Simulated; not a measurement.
## Energy of SnO$_{2}$ along a shift of atoms along one path

System: SnO$_{2}$ (Cc, 6 atoms in the cell).
Method: DFT LDA, scalar-relativistic, plane waves, PAW, no spin polarisation.

The 5 runs differ only in the geometry, by a shift of atoms along one path in a fixed cell. The shift s is measured from run 3: O4 moves along the Cartesian direction (−1.00, −0.02, 0.00), and Sn1, Sn2, O3, O5 and O6 with it in fixed proportion. The structure derives from a Materials Project entry.

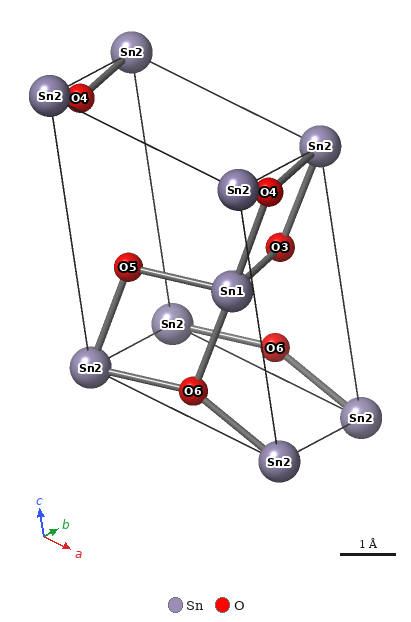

Figure 1. The structure of run 3 (ball-and-stick view of the reduced cell, seen slightly off an axis; atoms are numbered from 1 in the order of the input). An atom can appear more than once, as a periodic image.

## Input of run 3
```yaml
crystal:
  lattice:
    - [-1.9861130375, 1.9861130375, 5.0901677907]
    - [1.9861130375, -1.9861130375, 5.0901677907]
    - [1.9861130375, 1.9861130375, -5.0901677907]
  atoms:
    - { symbol: Sn, position: [0.7496967954, 0.2521923441, 0.5018891395] }
    - { symbol: Sn, position: [-0.0003032046, 0.0021923441, 0.0018891395] }
    - { symbol: O, position: [0.7966365046, 0.7781199358, -0.0192387265] }
    - { symbol: O, position: [0.9526413378, 0.434124769, 0.4807612735] }
    - { symbol: O, position: [0.2056132246, 0.2056132246, 0.005221616] }
    - { symbol: O, position: [0.5496083914, 0.0496083914, 0.505221616] }
basis:
  ecutwfc: 420
kpoints:
  mp_grid: { grid: [10, 10, 10] }
hamiltonian:
  xc: lda
scf:
  occupations: { method: gaussian, width: 0.05 }
output:
  forces: true
  stress: true
  eigenvalues: true
```

Command:
```bash
dft run input.yaml --threads 2 --pin off --max-ram 5120MiB --backend cpu --events-out ev --progress --plain --runs-dir out
```

Run 2 differs from it as follows:
```diff
-    - { symbol: Sn, position: [0.7496967954, 0.2521923441, 0.5018891395] }
-    - { symbol: Sn, position: [-0.0003032046, 0.0021923441, 0.0018891395] }
-    - { symbol: O, position: [0.7966365046, 0.7781199358, -0.0192387265] }
-    - { symbol: O, position: [0.9526413378, 0.434124769, 0.4807612735] }
-    - { symbol: O, position: [0.2056132246, 0.2056132246, 0.005221616] }
-    - { symbol: O, position: [0.5496083914, 0.0496083914, 0.505221616] }
+    - { symbol: Sn, position: [0.7498483977, 0.251096172, 0.5009445697] }
+    - { symbol: Sn, position: [-0.0001516023, 0.001096172, 0.0009445697] }
+    - { symbol: O, position: [0.796817044, 0.7875587596, -0.0096193632] }
+    - { symbol: O, position: [0.9528218772, 0.4435635928, 0.4903806368] }
+    - { symbol: O, position: [0.2043078206, 0.2043078206, 0.002610808] }
+    - { symbol: O, position: [0.5483029874, 0.0483029874, 0.502610808] }
```

## Results, with one run withheld

| run | shift s of O4 (Å) | free energy per atom, from the lowest run given (meV) | pressure (GPa) | gap on the mesh (eV) | force along the path (eV/Å) |
| --- | --- | --- | --- | --- | --- |
| 1 | −0.2250 | 70.15 | 4.36 | 1.77 | 7.867 |
| 2 | −0.0375 | ? | ? | ? | ? |
| 3 | 0.0000 | 0.00 | 1.06 | 1.74 | −3.551 |
| 4 | 0.0375 | 28.36 | 2.42 | 1.75 | −5.564 |
| 5 | 0.1125 | 127.53 | 6.93 | 1.79 | −10.569 |

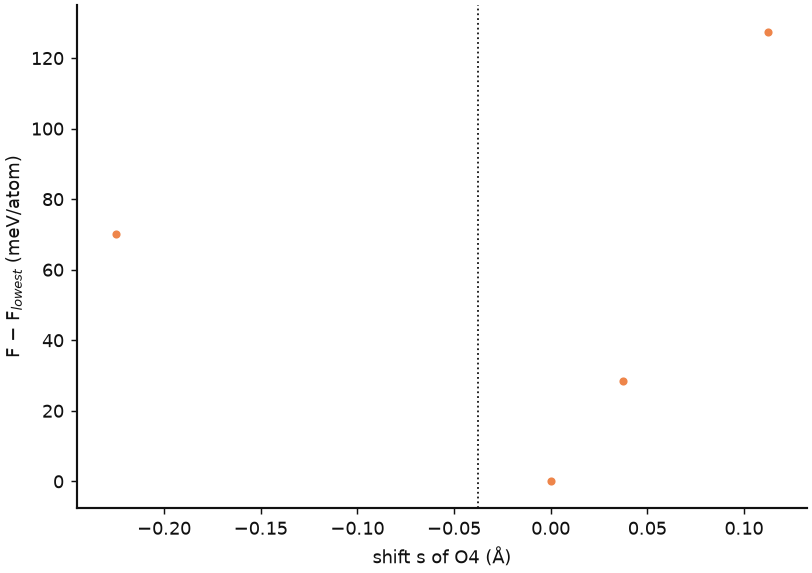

Figure 2. Free energy per atom of the runs given; the dotted line marks run 2.

What should run 2 give?

A quadratic polynomial in the coordinate, fitted to the 4 runs given, misses them by at most 1.26 meV per atom. With x = s + 0.0187, it reads F = −11.703 + 492.84 x + 4313.3 x² (meV per atom). At run 2 it gives −19.44 meV per atom, and the run itself gives −16.43. The slope of the fit gives a force −dF/ds of −1.984 eV/Å along the path (summed over the atoms that move), and the printed forces give −1.729 eV/Å. The fit has its minimum at s = −0.0758 Å. The fit misses that run by 3.01 meV per atom. The gap on the mesh lies between 1.74 eV (run 2) and 1.79 eV (run 5); run 2 has 1.74 eV. These are gaps of this functional on this mesh, which can miss the band edges; they aren't the measured gap.

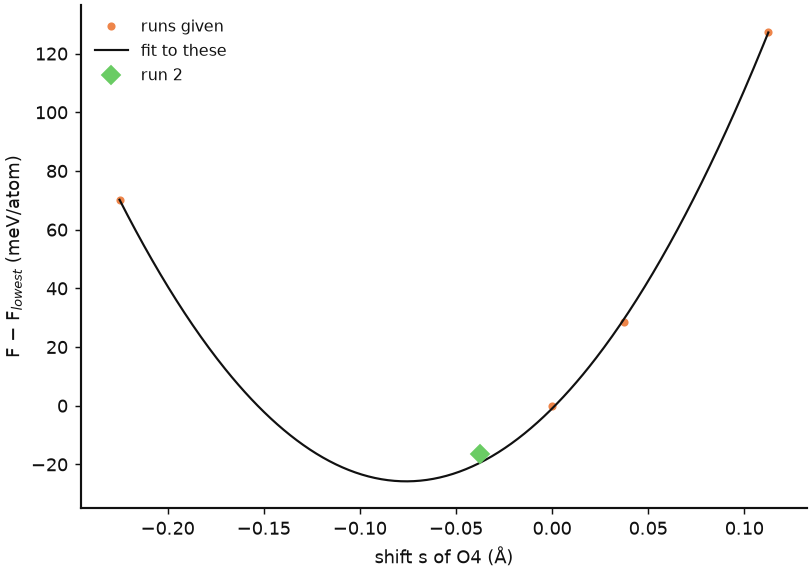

Figure 3. The fit and the withheld run.

## Output, shortened to warnings, some set-up lines, iterations and results (run 2)
```
Basis set: ecut = 420 eV, 1589 PW (Γ), FFT grids on a1+a3, a2+a3, a3
Symmetry: 2 space group operations
k-points: 282 of 1000 (time reversal used)
Initial density: superposition of atomic densities (neutral atoms: chi_scale 0, normalization atom), corrected by the library's trained network
[...]
SCF iter   1: F=—  HF=-13979.841444 eV  |F-HF|=—  |Δ(HF+E_count)|=         —  Δρ=1.62e-2  dr2=1.78e-1  ethr=1.77e-3  ⟨swp⟩=6.2  Hψ=40497  notcnv=0  defer=23
SCF iter   2: F=—  HF=-13979.790756 eV  |F-HF|=—  |Δ(HF+E_count)|=   5.07e-2  Δρ=4.32e-3  dr2=5.86e-3  ethr=3.42e-4  ⟨swp⟩=2.2  Hψ=15257  notcnv=0  defer=530
SCF iter   3: F=—  HF=-13979.788680 eV  |F-HF|=—  |Δ(HF+E_count)|=   2.08e-3  Δρ=1.86e-3  dr2=1.63e-3  ethr=1.13e-5  ⟨swp⟩=2.7  Hψ=16060  notcnv=0  defer=248
SCF iter   4: F=—  HF=-13979.788182 eV  |F-HF|=—  |Δ(HF+E_count)|=   4.98e-4  Δρ=3.16e-4  dr2=8.46e-5  ethr=3.14e-6  ⟨swp⟩=2.0  Hψ=15763  notcnv=0  defer=248
SCF iter   5: F=—  HF=-13979.788182 eV  |F-HF|=—  |Δ(HF+E_count)|=   1.67e-8  Δρ=7.96e-5  dr2=5.76e-6  ethr=1.63e-7  ⟨swp⟩=2.3  Hψ=11818  notcnv=0  defer=248
SCF iter   6: F=—  HF=-13979.788184 eV  |F-HF|=—  |Δ(HF+E_count)|=   1.84e-6  Δρ=1.84e-5  dr2=2.09e-7  ethr=1.11e-8  ⟨swp⟩=2.6  Hψ=12522  notcnv=0  defer=248
SCF iter   7: F=-13979.788184 eV  HF=-13979.788184 eV  |F-HF|=6.44e-9  |Δ(HF+E_count)|=   1.80e-8  Δρ=3.78e-6  dr2=8.97e-9  ethr=1.92e-10  ⟨swp⟩=9.5  Hψ=37294  notcnv=0
SCF 1 converged in 7 iterations: F = -13979.788184 eV  dr2 = 8.97e-9
SCF converged after 7 iterations
Free energy (F): -13979.788184 eV
Harris-Foulkes:  -13979.788184 eV  (|F-HF|=6.44e-9)
Internal energy: -13979.788184 eV  (E = F + TS)
E sigma→0 (E₀):  -13979.788184 eV
Fermi energy:    7.752280 eV
--- Per-component energies (eV) ---
  E_band       = -223.541669
  E_kinetic    = 1081.080841
  E_local      = -3540.253577  (includes V_loc(G=0)·N_el)
  E_nonlocal   = 151.088871
  E_hartree    = 1771.501394
  E_xc         = -1041.534687
  E_vxc        = -563.801305  (∫ρ·V_xc dr)
  E_paw        = -8602.643680  (= ΣΔE_a)
  E_vpaw       = -894.667827  (= ΣTr[D̂ρ^β])
  E_aug_tail   = 0.010064  (compensation charges beyond the density's cutoff)
  E_ewald      = -3800.274891
  E_core_change = 1.237482  (= ΣΔE_core)
  E_smearing   = -0.000000  (= −TS)
  E_closure    = -0.000000  (closes the sum)
  Σ components = -13979.788184   (vs F -13979.788184, Δ=0.00e0)
--- Forces (eV/Å), atoms counted from 1 ---
  atom   1  Sn    -0.65409308     0.08953274    -0.02243491
  atom   2  Sn    -0.65409308     0.08953274     0.02243491
  atom   3  O      0.75810163     0.01443715     0.03251200
  atom   4  O      0.75810163     0.01443715    -0.03251200
  atom   5  O     -0.10401785    -0.10396626    -0.00044234
  atom   6  O     -0.10401785    -0.10396626     0.00044234
  max |Σ_I F_I| component: 1.86e-5 eV/Å
--- Stress (GPa, compression-positive) ---
        0.697095       0.006673      -0.000000
        0.006673       0.035586      -0.000000
       -0.000000      -0.000000       0.023253
  P = ⅓ Tr σ = 0.2520 GPa (2.520 kbar)
```

Time and hardware: 5 timed runs behind this (LDA single point; inputs of 6 atoms) took 15 to 20 s of wall time each (median 19 s), on 2 threads of virtual AMD Turin (Zen 5). The hosts were shared, and the program was a development build.
